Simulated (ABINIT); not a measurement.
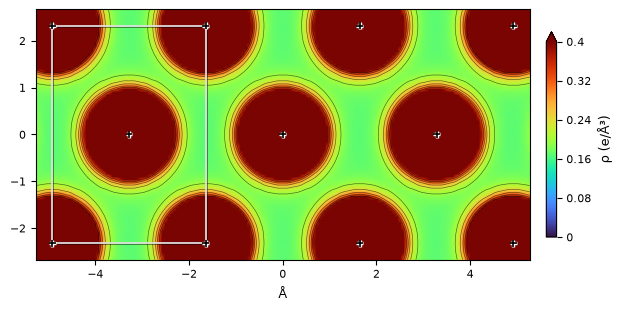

The valence charge density (pseudo) on a plane through atoms (crosses mark nuclei in the plane).

Theory: Kohn-Sham DFT of a periodic cell, LDA, JTH PAW LDA v2.0 in ABINIT 10.8.3.

Candidates:
A. HgS, a = 5.58 Å, b = 5.58 Å, c = 5.58 Å, α = 90.00°, β = 90.00°, γ = 90.00°. Space group Fm-3m; a structure from a database of computed crystals, not necessarily the ambient phase; computed pressure about −7 GPa in this cell.
B. CdSe, a = 4.30 Å, b = 4.30 Å, c = 7.02 Å, α = 90.00°, β = 90.00°, γ = 120.00°. Space group P6₃mc; computed pressure about −2 GPa in this cell.
C. Ti, a = 3.28 Å, b = 3.28 Å, c = 3.28 Å, α = 90.00°, β = 90.00°, γ = 90.00°. Space group Im-3m; computed pressure about −11 GPa in this cell.

Q: Which system is this?

A: Candidate C: Ti on the (101) plane of the conventional cell, which holds Ti. Ti–Ti (2.84 Å): ρ at the midpoint is about 0.19 e/Å³.

Timing: 3 timed runs behind this (LDA single point) took 3.9 to 19 s of wall time each, on one thread of Arm Neoverse V1 or Arm Neoverse V2. Launch command: `abinit run.abi > log 2>&1`. The hosts were shared, so the times are rough.
